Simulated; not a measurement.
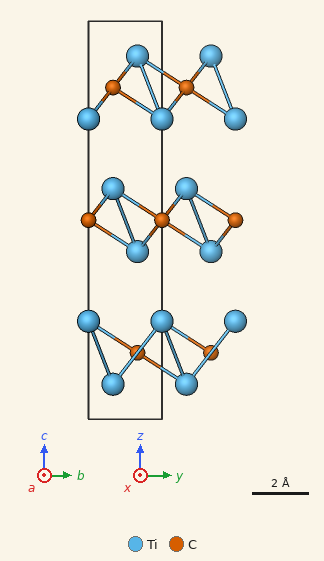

Energy scan for a crystal of Ti₂C (R-3m), in which the cell is strained equally along x and y and separately along z, with the atoms kept at their fractional coordinates. x, y and z are the Cartesian axes of the input. The picture shows the reference cell. The picture is a ball-and-stick view of the conventional cell (3 times the calculation's cell), repeated 2 × 2 × 1 with one cell outlined, seen along the a axis. Lengths and directions refer to the drawn axes.

Theory: DFT PBEsol, scalar-relativistic, plane waves, PAW. Set-up: plane-wave cutoff 420 eV; k-point mesh 18 × 18 × 18; occupations gaussian; smearing width 0.15 eV; no spin polarisation. Energies (free energies at the smearing named) are counted from the relaxed crystal.

```
Ti C
1.0
     1.52640    0.88127    4.77274
    -1.52640    0.88127    4.77274
     0.00000   -1.76254    4.77274
Ti C
2 1
Cartesian
  0.0000 0.0000 3.5197
  0.0000 0.0000 10.7986
  0.0000 0.0000 7.1591
```

Q: Predict the energy profile on a grid with rows −0.050, −0.025, 0.000, 0.025, 0.050 and columns −0.050, −0.025, 0.000, 0.025, 0.050 (strain along x and y; strain along z).

A: Rows: strain along x and y; columns: strain along z; values in meV/atom.

```csv
,−0.050,−0.025,0.000,0.025,0.050
−0.050,206.2,145.6,106.4,86.8,85.1
−0.025,90.2,47.8,25.2,20.3,31.6
0.000,35.2,8.6,0.0,7.8,30.3
0.025,31.8,18.9,22.4,40.9,73.0
0.050,71.5,70.8,84.8,112.4,152.4
```

In pairs of (strain along x and y; strain along z): the lowest computed point lies at (0.000, 0.000) (0.0 meV/atom), the highest at (−0.050, −0.050) (206.2 meV/atom). The valley is tilted: raising the in-plane strain is made harder by raising the strain along z. Over the ranges scanned the energy rises more along the first axis, the in-plane strain. The pressure runs from −21.3 GPa at (0.050, 0.050) to 40.9 GPa at (−0.050, −0.050).

As a map, interpolated between the computed points (dots):

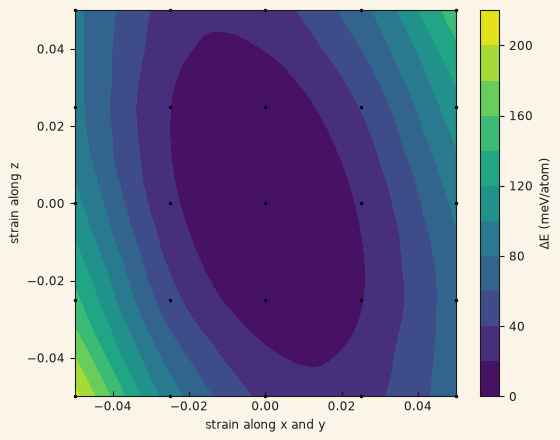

Cost: 24 of the runs behind this (PBEsol single point; inputs of 3 atoms) took 8.5 to 14 s of wall time each (median 10 s), on 2 threads of Arm Neoverse V2. Launch command: `dft run input.yaml --threads 2 --pin off --max-ram 5120MiB --backend cpu --events-out ev --progress --plain --runs-dir out`. The hosts were shared with other jobs. The program was a development build.
